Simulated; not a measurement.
## Single-point calculation of Cu12Cl (part 1 of 2)

System: Cu12Cl (slab, 13 atoms in the cell).
Method: DFT, PBE, dispersion d3bj, plane waves, PAW, no spin polarisation.

The structure derives from a Materials Project entry. Figures and captions count atoms from 1; the log counts them from 0 in places.

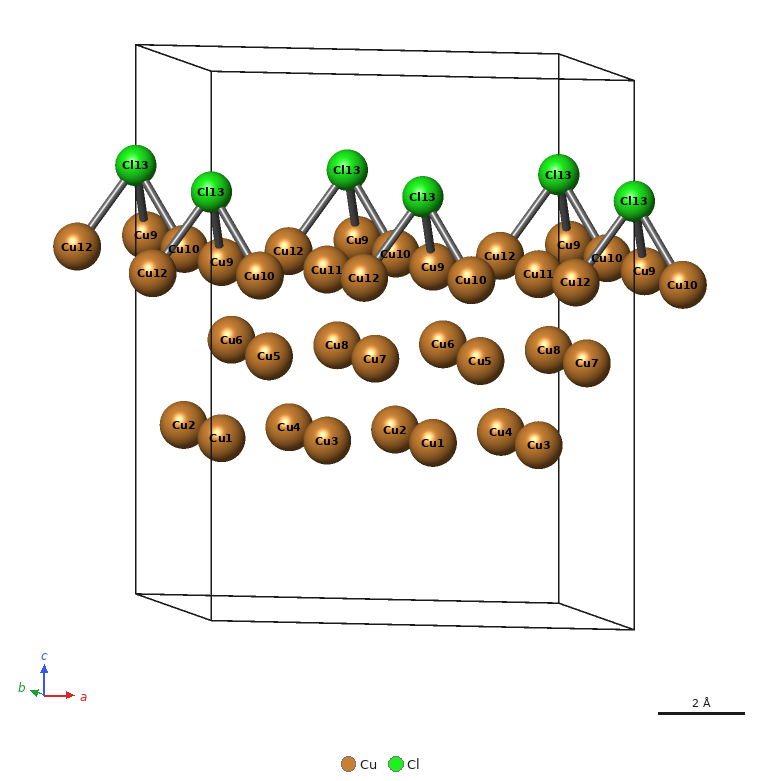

Figure 1. The structure as given in the input (ball-and-stick view of the 2 × 1 repeat of the cell, with the vacuum cut short, seen slightly off an axis; atoms are numbered from 1 in the order of the input). An atom can appear more than once, as a periodic image.

### Input
```yaml
crystal:
  lattice:
    - [5.0409715241, 0.0, 0.0]
    - [-2.5204857621, 4.3656093996, 0.0]
    - [0.0, 0.0, 23.1160119731]
  atoms:
    - { symbol: Cu, position: [0.1666666667, 0.3333333333, 0.3677104861] }
    - { symbol: Cu, position: [0.1666666667, 0.8333333333, 0.3677104861] }
    - { symbol: Cu, position: [0.6666666667, 0.3333333333, 0.3677104861] }
    - { symbol: Cu, position: [0.6666666667, 0.8333333333, 0.3677104861] }
    - { symbol: Cu, position: [0.3313949006, 0.1656974503, 0.4571093616] }
    - { symbol: Cu, position: [0.3333333333, 0.6666666667, 0.4605153131] }
    - { symbol: Cu, position: [0.8343025497, 0.1656974503, 0.4571093616] }
    - { symbol: Cu, position: [0.8343025497, 0.6686050994, 0.4571093616] }
    - { symbol: Cu, position: [0.1689350507, 0.3378701014, 0.5484710444] }
    - { symbol: Cu, position: [0.1689350507, 0.8310649493, 0.5484710444] }
    - { symbol: Cu, position: [0.6666666667, 0.3333333333, 0.5432522289] }
    - { symbol: Cu, position: [0.6621298986, 0.8310649493, 0.5484710444] }
    - { symbol: Cl, position: [0.0, 0.0, 0.6287418845] }
basis:
  ecutwfc: 420
kpoints:
  mp_grid: { grid: [6, 6, 1] }
hamiltonian:
  xc: pbe
  dispersion: d3bj
scf:
  occupations: { method: methfessel_paxton, width: 0.2 }
  mixing: { algorithm: msr1, beta: 0.7 }
output:
  forces: true
  eigenvalues: true
efield:
  axis: 3
  dipole_correction: true
  ramp_width: 0.04
```

Machine: 2 threads of Intel Xeon @ 2.50GHz (Skylake/Cascade Lake), 189 GiB of memory available, shared host.

Command:
```bash
dft run input.yaml --threads 2 --pin off --max-ram 5120MiB --backend cpu --events-out ev --progress --plain --runs-dir out
```

### The program's output
```
Engine: dft, x86_64-unknown-linux-gnu
Pseudopotentials: kind: paw
Pseudopotential: Cu, paw, valence charge 19, recommended cutoff 420 eV (normal), Cu.paw
Pseudopotential: Cl, paw, valence charge 7, recommended cutoff 420 eV (normal), Cl.paw
Functional definition: PBE
  parameter kappa = 0.804
  parameter beta = 0.06672455060314922
  exchange = pbe_x(kappa = kappa, mu = beta*pi^2/3)
  correlation = pbe_c(beta = beta)
Crystal: 13 atoms, lattice volume = 508.712 Å³
Basis set: ecut = 420 eV, 9971 PW (Γ), exchange–correlation on 72×72×320 points (8 copies of the dense FFT grid, shifted against one another)
Bands: 141, of which v1, the nominal top of the filled ones, is band 118 counted from 1 (117 counted from 0)
Symmetry: 6 space group operations
Space group: P3m1 (ITA 156), of the structure as read, at distance tolerance 8.0e-5 Å
k-points: 7 of 36 (time reversal used)
Non-local potential: Cu, projectors of the file, l = 0: 3, l = 1: 2, l = 2: 3, l = 3: 1
Non-local potential: Cl, projectors of the file, l = 0: 2, l = 1: 2, l = 2: 2
PAW form: soft (Blöchl's): semilocal exchange-correlation on the pseudo side does not see the compensation charge
PAW one-centre angular grid: Cu, 590 points (default); XC on 64 Gauss nodes
PAW one-centre angular grid: Cl, 110 points (default); XC on 64 Gauss nodes
Initial density: superposition of atomic densities (neutral atoms: chi_scale 0, normalization atom), corrected by the library's trained network
Initial wavefunctions: pseudopotential atomic-orbital guess
Functional: x = pbe(κ = 0.804, μ = 0.2195149727645171), c = pbe(β = 0.06672455060314922)
SCF iter   1: F=—  HF=-80584.474620 eV  |F-HF|=—  |Δ(HF+E_count)|=         —  Δρ=2.50e-3  dr2=1.61e-1  ethr=1.77e-3  p=-0.053 e·Å  D=-1.88e-2 V/Å  ΔV_dip=0.44 eV  dr2_dipole=1.91e-2  V_vac-E_F(+/−)=5.08/4.65 eV  ⟨swp⟩=8.6  Hψ=4632  notcnv=0  defer=17
efield: sawtooth ramp at fractional position 0.9782 (placed from the atoms, in the widest stretch of the axis that holds none; the zero of the levels goes with the place), width 0.0400; the density the first Hamiltonian is built on has a dipole p = -0.053 e·Å; the dipole correction subtracts the counter field D = -1.88e-2 V/Å, which shifts the + side's vacuum level by +0.44 eV against the − side's; the planar-averaged density in the ramp window peaks in size at 3.3e-5 e/Å³
preconditioner: auto → LDOS  [metal: Δε(μ)=0.071 eV  Ē_g=8.334 eV  σ=0.200 eV  W_gap=0.29  n_scr=106 (ndim 8)  ℏωp=19.4 eV  f_vac=0.649  D(μ)=7.60/eV (n_scr^D=42)  β=0.7 kept]
SCF iter   2: F=—  HF=-80584.494413 eV  |F-HF|=—  |Δ(HF+E_count)|=   1.98e-2  S|Δr|=    0.00e0  Δρ=5.76e-3  dr2=1.13e-1  ethr=6.85e-5  p=-0.051 e·Å  D=-1.81e-2 V/Å  ΔV_dip=0.42 eV  dr2_dipole=4.27e-3  V_vac-E_F(+/−)=5.22/4.80 eV  ⟨swp⟩=2.1  Hψ=1731  notcnv=0  defer=68
SCF iter   3: F=—  HF=-80584.475009 eV  |F-HF|=—  |Δ(HF+E_count)|=   1.94e-2  S|Δr|=    0.00e0  Δρ=1.13e-3  dr2=1.69e-2  ethr=4.81e-5  p=-0.050 e·Å  D=-1.78e-2 V/Å  ΔV_dip=0.41 eV  dr2_dipole=3.66e-3  V_vac-E_F(+/−)=5.21/4.80 eV  ⟨swp⟩=2.0  Hψ=1318  notcnv=0  defer=68
SCF iter   4: F=—  HF=-80584.474547 eV  |F-HF|=—  |Δ(HF+E_count)|=   4.62e-4  S|Δr|=    0.00e0  Δρ=6.81e-4  dr2=6.81e-3  ethr=7.21e-6  p=-0.046 e·Å  D=-1.64e-2 V/Å  ΔV_dip=0.38 eV  dr2_dipole=1.32e-3  V_vac-E_F(+/−)=5.20/4.82 eV  ⟨swp⟩=2.0  Hψ=1349  notcnv=0  defer=68
SCF iter   5: F=—  HF=-80584.474374 eV  |F-HF|=—  |Δ(HF+E_count)|=   1.74e-4  S|Δr|=    0.00e0  Δρ=3.15e-4  dr2=8.97e-4  ethr=2.90e-6  p=-0.043 e·Å  D=-1.54e-2 V/Å  ΔV_dip=0.36 eV  dr2_dipole=1.11e-4  V_vac-E_F(+/−)=5.20/4.85 eV  ⟨swp⟩=1.9  Hψ=911  notcnv=0  defer=68
SCF iter   6: F=—  HF=-80584.474460 eV  |F-HF|=—  |Δ(HF+E_count)|=   8.65e-5  S|Δr|=    0.00e0  Δρ=1.45e-4  dr2=2.36e-4  ethr=3.82e-7  p=-0.043 e·Å  D=-1.52e-2 V/Å  ΔV_dip=0.35 eV  dr2_dipole=4.04e-5  V_vac-E_F(+/−)=5.20/4.85 eV  ⟨swp⟩=2.0  Hψ=1332  notcnv=0  defer=68
SCF iter   7: F=—  HF=-80584.474507 eV  |F-HF|=—  |Δ(HF+E_count)|=   4.71e-5  S|Δr|=    0.00e0  Δρ=1.04e-4  dr2=7.86e-5  ethr=1.00e-7  p=-0.042 e·Å  D=-1.51e-2 V/Å  ΔV_dip=0.35 eV  dr2_dipole=8.75e-6  V_vac-E_F(+/−)=5.20/4.85 eV  ⟨swp⟩=2.0  Hψ=1336  notcnv=0  defer=68
SCF iter   8: F=—  HF=-80584.474313 eV  |F-HF|=—  |Δ(HF+E_count)|=   1.94e-4  S|Δr|=    0.00e0  Δρ=6.76e-5  dr2=1.95e-5  ethr=3.34e-8  p=-0.042 e·Å  D=-1.51e-2 V/Å  ΔV_dip=0.35 eV  dr2_dipole=1.52e-6  V_vac-E_F(+/−)=5.20/4.85 eV  ⟨swp⟩=2.0  Hψ=1358  notcnv=0  defer=68
SCF iter   9: F=—  HF=-80584.474317 eV  |F-HF|=—  |Δ(HF+E_count)|=   3.41e-6  S|Δr|=    0.00e0  Δρ=3.45e-5  dr2=5.76e-6  ethr=8.31e-9  p=-0.042 e·Å  D=-1.51e-2 V/Å  ΔV_dip=0.35 eV  dr2_dipole=8.91e-8  V_vac-E_F(+/−)=5.20/4.85 eV  ⟨swp⟩=2.0  Hψ=1355  notcnv=0  defer=68
SCF iter  10: F=—  HF=-80584.474318 eV  |F-HF|=—  |Δ(HF+E_count)|=   1.43e-6  S|Δr|=    0.00e0  Δρ=7.93e-6  dr2=3.23e-7  ethr=2.45e-9  p=-0.043 e·Å  D=-1.51e-2 V/Å  ΔV_dip=0.35 eV  dr2_dipole=8.09e-11  V_vac-E_F(+/−)=5.20/4.85 eV  ⟨swp⟩=2.0  Hψ=1340  notcnv=0  defer=68
SCF iter  11: F=—  HF=-80584.474319 eV  |F-HF|=—  |Δ(HF+E_count)|=   7.99e-7  S|Δr|=    0.00e0  Δρ=7.63e-6  dr2=2.53e-7  ethr=4.26e-11  p=-0.043 e·Å  D=-1.51e-2 V/Å  ΔV_dip=0.35 eV  dr2_dipole=1.17e-8  V_vac-E_F(+/−)=5.20/4.85 eV  ⟨swp⟩=16.9  Hψ=5376  notcnv=0
SCF iter  12: F=-80584.474319 eV  HF=-80584.474319 eV  |F-HF|=1.50e-7  |Δ(HF+E_count)|=   5.83e-8  S|Δr|=    0.00e0  Δρ=2.08e-6  dr2=2.71e-8  ethr=4.26e-11  p=-0.043 e·Å  D=-1.51e-2 V/Å  ΔV_dip=0.35 eV  dr2_dipole=6.22e-11  V_vac-E_F(+/−)=5.20/4.85 eV  ⟨swp⟩=5.7  Hψ=4077  notcnv=0
SCF 1 converged in 12 iterations: F = -80584.474319 eV  dr2 = 2.71e-8
  greatest PAW one-centre occupation: 1.000 electrons in one spin orbital (limit 2), on the Cu atom at site 11 (counted from 0), in its partial waves of l = 0
```

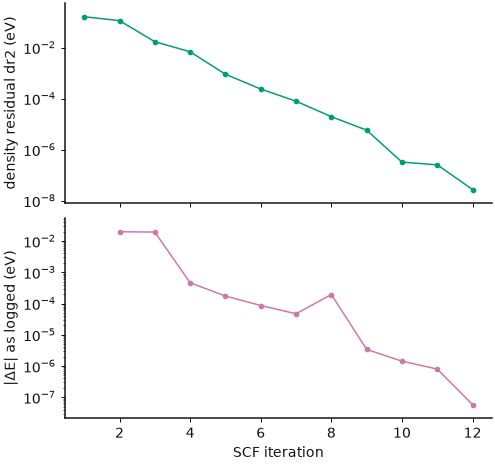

Figure 2. Convergence of the self-consistent field: density residual dr2 and size of the energy change against the SCF iteration. The residual falls at every step.

```
SCF converged after 12 iterations
Stability not checked: this state was not tested for a lower state beside it, because cold or Methfessel-Paxton smearing, or corrected tetrahedra, fill the levels in a way that the test cannot read (fill_not_monotonic; see scf.lower_state_search)
Free energy (F): -80584.474319 eV
Harris-Foulkes:  -80584.474319 eV  (|F-HF|=1.50e-7)
Internal energy: -80584.452363 eV  (E = F + TS)
E sigma→0 (E₀):  -80584.468830 eV
Entropy (-TS):   -0.021956 eV (-1.689 meV/atom)
Fermi energy:    1.516615 eV
Dipole field:    D = -0.015143 V/Å  (p = -0.042571 e·Å, saw-weighted, corrected)
Work function:   Φ+ = 5.2024 eV   Φ− = 4.8523 eV
Levels:          The Fermi level and band energies are counted from a zero that moves with the ramp; work functions are not
--- Per-component energies (eV) ---
  E_band       = -7814.496284
  E_kinetic    = 3760.851359
  E_local      = -512318.212668  (includes V_loc(G=0)·N_el)
  E_nonlocal   = 4722.535605
  E_hartree    = 251484.505099
  E_xc         = -1176.636246
  E_vxc        = -1501.700089  (∫ρ·V_xc dr)
  E_paw        = -20627.446954  (= ΣΔE_a)
  E_vpaw       = -5444.033997  (= ΣTr[D̂ρ^β])
  E_aug_tail   = 0.003460  (compensation charges beyond the density's cutoff)
  E_efield     = 0.000322  (sawtooth field / dipole correction)
  E_vefield    = -2.920914  (∫n·V_field dr)
  E_ewald      = 193575.044412
  E_disp       = -5.096752  (pairwise vdW)
  E_smearing   = -0.021956  (= −TS)
  E_closure    = -0.000000  (closes the sum)
  Σ components = -80584.474319   (vs F -80584.474319, Δ=0.00e0)
--- Forces (eV/Å), atoms counted from 1 ---
  atom   1  Cu     0.00000000    -0.01356861     0.04658155
  atom   2  Cu    -0.01175076     0.00678430     0.04658155
  atom   3  Cu    -0.00000000     0.00000000    -0.12248494
  atom   4  Cu     0.01175076     0.00678430     0.04658155
  atom   5  Cu     0.00067808     0.00039149     0.00012015
  atom   6  Cu     0.00000000    -0.00000000    -0.00454948
  atom   7  Cu    -0.00067808     0.00039149     0.00012015
  atom   8  Cu     0.00000000    -0.00078298     0.00012015
  atom   9  Cu     0.00000000    -0.00004161    -0.00015274
  atom  10  Cu    -0.00003604     0.00002081    -0.00015274
  atom  11  Cu    -0.00000000    -0.00000000    -0.00089426
  atom  12  Cu     0.00003604     0.00002081    -0.00015274
  atom  13  Cl     0.00000000     0.00000000    -0.01174239
  max |Σ_I F_I| component: 2.42e-5 eV/Å
--- Band table (eV; the first three rows and the last of 7) ---
```

The run behind this (13 atoms in its input) took 52 s of wall time on 2 threads of Intel Xeon at 2.5 GHz (Skylake/Cascade Lake). The machine was shared, so the time is rough. The program was a development build.
